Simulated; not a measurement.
# KNbO3 (P4mm): energies of magnetic orders

Which of a few magnetic orders of KNbO3 (P4mm) is lowest at one geometry?

Computed with an electronic-structure code (DFT r²SCAN, scalar-relativistic, plane waves, PAW, unless a step's input says otherwise).

### 1 Starting point

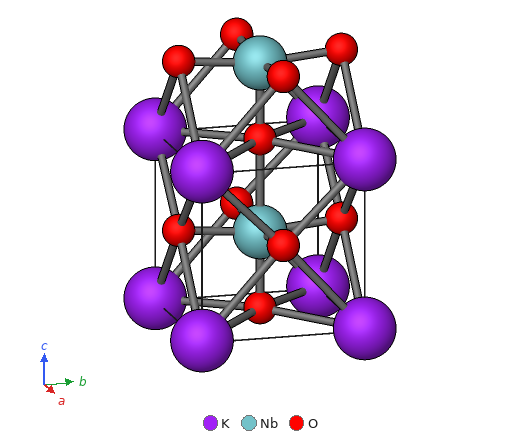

The starting structure, seen slightly off an axis (potassium purple, niobium teal, oxygen red). 1×1×2 cells are drawn. Atoms on the faces are drawn again on the opposite ones.

Coordinates:

```xyz
5
Lattice="3.9755 0.0000 0.0000 0.0000 3.9755 0.0000 0.0000 0.0000 4.1084" Properties=species:S:1:pos:R:3 pbc="T T T"
K     0.0000    0.0000    0.0589
Nb    1.9878    1.9878    2.0422
O     1.9878    1.9878    0.1976
O     1.9878    0.0000    2.2237
O     0.0000    1.9878    2.2237
```

This cell comes from an earlier session at r²SCAN: 12.987 Å³/atom at -0.03 GPa, on a 6×6×6 mesh.

### 2 Antiferromagnetic, propagation vector (1/2, 1/2, 1/2)

Contents of input.yaml:

```yaml
crystal:
  lattice:
    - [-3.9755486575, 0.0, 4.1084420637]
    - [3.9755486575, 0.0, 4.1084420637]
    - [0.0, 3.9755486575, -4.1084420637]
  atoms:
    - { symbol: K, position: [0.0071715922, 0.0071715922, 0.0] }
    - { symbol: Nb, position: [0.2485319298, 0.7485319298, 0.5], spin: 1.0 }
    - { symbol: O, position: [0.0240501331, 0.5240501331, 0.5] }
    - { symbol: O, position: [0.0206231725, 0.5206231725, 0.0] }
    - { symbol: O, position: [0.5206231725, 0.5206231725, 0.5] }
    - { symbol: K, position: [0.5071715922, 0.5071715922, 0.0] }
    - { symbol: Nb, position: [0.7485319298, 1.2485319298, 0.5], spin: -1.0 }
    - { symbol: O, position: [0.5240501331, 1.0240501331, 0.5] }
    - { symbol: O, position: [0.5206231725, 1.0206231725, 0.0] }
    - { symbol: O, position: [1.0206231725, 1.0206231725, 0.5] }
basis:
  ecutwfc: 500
  ecutrho_ratio: 4
kpoints:
  mp_grid: { grid: [6, 6, 6] }
hamiltonian:
  xc: r2scan
scf:
  occupations: { method: gaussian, width: 0.05 }
  lower_state_search: "off"
output:
  forces: true
  stress: true
  eigenvalues: true
  populations: true
magnetization:
  spin_polarized: true
```

Command:

```sh
> dft run input.yaml --threads 4 --pin off --max-ram 10240MiB --backend cpu --events-out ev --progress --plain --runs-dir out
```

Standard output (excerpt; [...] marks lines left out):

```text
Warning: RAYON_NUM_THREADS=4 ignored (pool sized by the plan → 4); use --threads N
[...]
Pseudopotentials: kind: paw
Pseudopotential: K, paw, valence charge 9, recommended cutoff 500 eV (meta_gga), K.paw
Pseudopotential: Nb, paw, valence charge 13, recommended cutoff 500 eV (meta_gga), Nb.paw
Pseudopotential: O, paw, valence charge 6, recommended cutoff 500 eV (meta_gga), O.paw
Functional definition: r2SCAN
[...]
Crystal: 10 atoms, lattice volume = 129.868 Å³
Basis set: ecut = 500 eV, 3303 PW (Γ), exchange–correlation on 180×180×180 points (64 copies of the dense FFT grid, shifted against one another)
Bands: 51, of which v1, the nominal top of the filled ones, is band 40 counted from 1 (39 counted from 0)
Symmetry: 8 space group operations
Space group: I4mm (ITA 107), of the structure as read, at distance tolerance 5.1e-5 Å
Magnetic group: BNS 107.232 (UNI 892), of the structure as read, at distance tolerance 5.1e-5 Å
k-points: 30 of 216 (time reversal used)
[...]
Starting moments: Σ|m| = 2 μB on 2 of 10 sites
Starting magnetic order: antiferromagnet; a translation exchanges its spin sublattices: spin-degenerate at every k-point
[...]
the translation (0.5, 0.5, 0) carries every atom to within crystal.symmetry.tolerance of an atom of its element with the starting moment reversed, but both spin channels are solved: the dense FFT box has an odd point count along it
[...]
WARN: the starting moments were not kept: the SCF closed with an absolute magnetisation of 1.3e-6 μB, where they sum to 2 μB in size (2 sites). That is at most 0.1 of that sum. Measured as dr2_m measures the in/out step, that magnetisation stands 1.7e-13 eV from none, at or under the [...]
this state was not tested for a lower state beside it, because the mixer in use, unlike msr1, does not test its closes by its own steps (another_mixer; see scf.mixing.algorithm and scf.lower_state_search)
SCF converged after 18 iterations
Magnetization: 0.0000 μB (40.0000 up, 40.0000 down)
Absolute magnetization: 0.0000 μB (∫|ρ↑−ρ↓|, with the PAW one-centre terms)
Spin contamination: 0.0000 ħ² per cell (⟨S²⟩ above its minimum at these occupations)
[...]
Free energy (F): -15635.871931 eV
[...]
E sigma→0 (E₀):  -15635.871931 eV
Fermi energy:    8.967057 eV
[...]
--- Forces (eV/Å), atoms counted from 1 ---
  atom   1  K     -0.00000000    -0.00000000    -0.00152438
  atom   2  Nb    -0.00000000     0.00000000     0.00859200
  atom   3  O     -0.00000000     0.00000000    -0.00517528
  atom   4  O      0.00000000     0.00000000    -0.00094821
  atom   5  O      0.00000000     0.00000000    -0.00094821
  atom   6  K     -0.00000000    -0.00000000    -0.00152438
  atom   7  Nb    -0.00000000     0.00000000     0.00859200
  atom   8  O     -0.00000000     0.00000000    -0.00517528
[...]
--- Stress (GPa, compression-positive) ---
       -0.047575       0.000000      -0.000000
        0.000000      -0.047575       0.000000
       -0.000000       0.000000       0.001595
  P = ⅓ Tr σ = -0.0312 GPa (-0.312 kbar)
--- Band table (eV; the first three rows and the last of 60) ---
[...]
--- Löwdin populations: 10 sites ---
  site symbol       q [e]    m [muB]
     0      K      8.1862     0.0000
     1     Nb     11.4144     0.0000
     2      O      6.7031    -0.0000
     3      O      6.7449     0.0000
     4      O      6.7449     0.0000
     5      K      8.1862     0.0000
     6     Nb     11.4144    -0.0000
     7      O      6.7031     0.0000
     8      O      6.7449     0.0000
     9      O      6.7449     0.0000
  spilling = 0.005162 (of n_electrons = 80.000000)
```

Run time: 94 s. Hardware: 4 threads of Intel Xeon at 2.50GHz (Skylake/Cascade Lake), shared host; peak memory 1 GiB.

Read off: volume 12.987 Å³/atom, pressure -0.03 GPa, gap on the mesh 2.00 eV, no moment left.

In this order, neighbours among magnetic atoms: 0 of 6 parallel, 12 of 12 parallel (shell by shell, nearest first).

### 3 Antiferromagnetic, propagation vector (1/2, 1/2, 0)

Contents of input.yaml:

```yaml
crystal:
  lattice:
    - [3.9755486575, 3.9755486575, 0.0]
    - [-3.9755486575, 3.9755486575, 0.0]
    - [0.0, 0.0, 4.1084420637]
  atoms:
    - { symbol: K, position: [0.0, 0.0, 0.0143431844] }
    - { symbol: Nb, position: [0.5, 0.0, 0.4970638597], spin: 1.0 }
    - { symbol: O, position: [0.5, 0.0, 0.0481002661] }
    - { symbol: O, position: [0.25, -0.25, 0.5412463449] }
    - { symbol: O, position: [0.25, 0.25, 0.5412463449] }
    - { symbol: K, position: [0.5, 0.5, 0.0143431844] }
    - { symbol: Nb, position: [1.0, 0.5, 0.4970638597], spin: -1.0 }
    - { symbol: O, position: [1.0, 0.5, 0.0481002661] }
    - { symbol: O, position: [0.75, 0.25, 0.5412463449] }
    - { symbol: O, position: [0.75, 0.75, 0.5412463449] }
basis:
  ecutwfc: 500
  ecutrho_ratio: 4
kpoints:
  mp_grid: { grid: [4, 4, 6] }
hamiltonian:
  xc: r2scan
scf:
  occupations: { method: gaussian, width: 0.05 }
  lower_state_search: "off"
output:
  forces: true
  stress: true
  eigenvalues: true
  populations: true
magnetization:
  spin_polarized: true
```

Command:

```sh
> dft run input.yaml --threads 4 --pin off --max-ram 10240MiB --backend cpu --events-out ev --progress --plain --runs-dir out
```

Standard output (excerpt; [...] marks lines left out):

```text
Warning: RAYON_NUM_THREADS=4 ignored (pool sized by the plan → 4); use --threads N
[...]
[... 5 set-up lines as earlier in the session ...]
[...]
Crystal: 10 atoms, lattice volume = 129.868 Å³
Basis set: ecut = 500 eV, 3323 PW (Γ), exchange–correlation on 180×180×120 points (64 copies of the dense FFT grid, shifted against one another)
Bands: 51, of which v1, the nominal top of the filled ones, is band 40 counted from 1 (39 counted from 0)
[... 1 set-up line as earlier in the session ...]
Space group: P4mm (ITA 99), of the structure as read, at distance tolerance 5.1e-5 Å
Magnetic group: BNS 99.169 (UNI 829), of the structure as read, at distance tolerance 5.1e-5 Å
k-points: 24 of 96 (time reversal used)
[...]
Starting moments: Σ|m| = 2 μB on 2 of 10 sites
[...]
WARN: the starting moments were not kept: the SCF closed with an absolute magnetisation of 1.6e-6 μB, where they sum to 2 μB in size (2 sites). That is at most 0.1 of that sum. Measured as dr2_m measures the in/out step, that magnetisation stands 2.3e-13 eV from none, at or under the [...]
  atom   1  K      0.00000000     0.00000000    -0.00160812
  atom   2  Nb     0.00000000     0.00000000     0.00763805
  atom   3  O      0.00000000     0.00000000    -0.00400553
  atom   4  O     -0.00000000     0.00000001    -0.00097499
  atom   5  O      0.00000001     0.00000000    -0.00097499
  atom   6  K      0.00000000     0.00000000    -0.00160812
  atom   7  Nb     0.00000000    -0.00000000     0.00763805
  atom   8  O      0.00000000    -0.00000000    -0.00400554
[...]
--- Stress (GPa, compression-positive) ---
       -0.045413       0.000000       0.000000
        0.000000      -0.045413       0.000000
        0.000000      -0.000000       0.002537
  P = ⅓ Tr σ = -0.0294 GPa (-0.294 kbar)
--- Band table (eV; the first three rows and the last of 48) ---
[...]
--- Löwdin populations: 10 sites ---
  site symbol       q [e]    m [muB]
     0      K      8.1859    -0.0000
     1     Nb     11.4141     0.0000
     2      O      6.7032    -0.0000
     3      O      6.7451     0.0000
     4      O      6.7451     0.0000
     5      K      8.1859    -0.0000
     6     Nb     11.4141    -0.0000
     7      O      6.7032     0.0000
     8      O      6.7451     0.0000
     9      O      6.7451     0.0000
  spilling = 0.005167 (of n_electrons = 80.000000)
```

Wall time 77 s (4 threads of Intel Xeon at 2.50GHz (Skylake/Cascade Lake), shared host); peak memory 0.89 GiB.

In short: volume 12.987 Å³/atom, pressure -0.03 GPa, gap on the mesh 2.00 eV, no moment left.

In this order, neighbours among magnetic atoms: 2 of 6 parallel, 4 of 12 parallel (shell by shell, nearest first).

### 4 No spin polarisation

Contents of input.yaml:

```yaml
crystal:
  lattice:
    - [3.9755486575, 0.0, 0.0]
    - [0.0, 3.9755486575, 0.0]
    - [0.0, 0.0, 4.1084420637]
  atoms:
    - { symbol: K, position: [0.0, 0.0, 0.0143431844] }
    - { symbol: Nb, position: [0.5, 0.5, 0.4970638597] }
    - { symbol: O, position: [0.5, 0.5, 0.0481002661] }
    - { symbol: O, position: [0.5, 0.0, 0.5412463449] }
    - { symbol: O, position: [0.0, 0.5, 0.5412463449] }
basis:
  ecutwfc: 500
  ecutrho_ratio: 4
kpoints:
  mp_grid: { grid: [6, 6, 6] }
hamiltonian:
  xc: r2scan
scf:
  occupations: { method: gaussian, width: 0.05 }
output:
  forces: true
  stress: true
  eigenvalues: true
```

Command:

```sh
> dft run input.yaml --threads 4 --pin off --max-ram 10240MiB --backend cpu --events-out ev --progress --plain --runs-dir out
```

Standard output (excerpt; [...] marks lines left out):

```text
Warning: RAYON_NUM_THREADS=4 ignored (pool sized by the plan → 4); use --threads N
[...]
[... 5 set-up lines as earlier in the session ...]
[...]
Crystal: 5 atoms, lattice volume = 64.934 Å³
Basis set: ecut = 500 eV, 1655 PW (Γ), exchange–correlation on 120×120×120 points (64 copies of the dense FFT grid, shifted against one another)
Bands: 25, of which v1, the nominal top of the filled ones, is band 20 counted from 1 (19 counted from 0)
[... 1 set-up line as earlier in the session ...]
Space group: P4mm (ITA 99), of the structure as read, at distance tolerance 4.0e-5 Å
k-points: 40 of 216 (time reversal used)
[...]
SCF iter   1: F=—  HF=-7817.919361 eV  |F-HF|=—  |Δ(HF+E_count)|=         —  Δρ=1.53e-2  dr2=2.15e-1  dr2_τ=2.73e-1  ethr=1.77e-3  ⟨swp⟩=6.2  Hψ=4583  notcnv=0
[...]
SCF iter   8: F=-7817.935905 eV  HF=-7817.935905 eV  |F-HF|=2.11e-10  |Δ(HF+E_count)|=   1.53e-8  Δρ=2.22e-6  dr2=4.45e-9  dr2_τ=3.24e-10  ethr=2.50e-10  ⟨swp⟩=4.3  Hψ=3293  notcnv=0
[...]
SCF converged after 8 iterations
Free energy (F): -7817.935905 eV
[...]
E sigma→0 (E₀):  -7817.935905 eV
Fermi energy:    8.966843 eV
[...]
--- Forces (eV/Å), atoms counted from 1 ---
  atom   1  K     -0.00000000     0.00000000    -0.00139950
  atom   2  Nb    -0.00000000     0.00000000     0.00856423
  atom   3  O     -0.00000000     0.00000000    -0.00541379
  atom   4  O      0.00000000     0.00000000    -0.00078521
  atom   5  O      0.00000000     0.00000000    -0.00078521
[...]
--- Stress (GPa, compression-positive) ---
       -0.051748       0.000000      -0.000000
        0.000000      -0.051748       0.000000
       -0.000000       0.000000       0.006947
  P = ⅓ Tr σ = -0.0322 GPa (-0.322 kbar)
--- Band table (eV; the first three rows and the last of 40) ---
[... band rows left out ...]
[...]
```

Run time: 8 s. Hardware: 4 threads of Intel Xeon at 2.50GHz (Skylake/Cascade Lake), shared host; peak memory 0.49 GiB.

This gives: volume 12.987 Å³/atom, pressure -0.03 GPa, gap on the mesh 2.00 eV.

### 5 The orders side by side

Orders of one name are numbered as they were run above.

```
                                                order  above the lowest (meV/atom)  largest moment (μB)  pressure (GPa)  gap on the mesh (eV)  order kept
                                        ferromagnetic                          0.0                 0.00             0.0                  2.00          no
antiferromagnetic, propagation vector (1/2, 1/2, 1/2)                          0.0                 0.00             0.0                  2.00          no
  antiferromagnetic, propagation vector (1/2, 1/2, 0)                          0.1                 0.00             0.0                  2.00          no
                                 no spin polarisation                          0.0                 0.00             0.0                  2.00         yes
```

The first row is the run of the earlier session that started with parallel moments (-1563.5872 eV/atom).

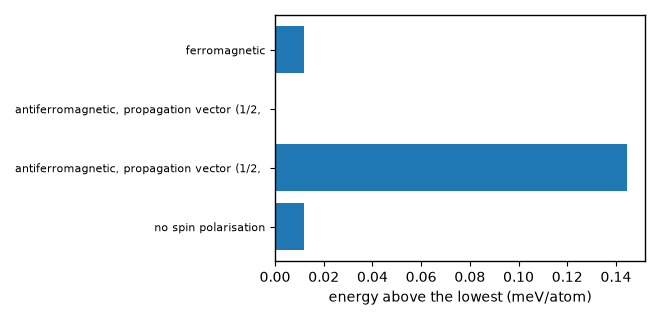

Energy of each order.

The work goes on in this order: no spin polarisation; the order asked for didn't survive.

(Continued in part 2 of 2.)
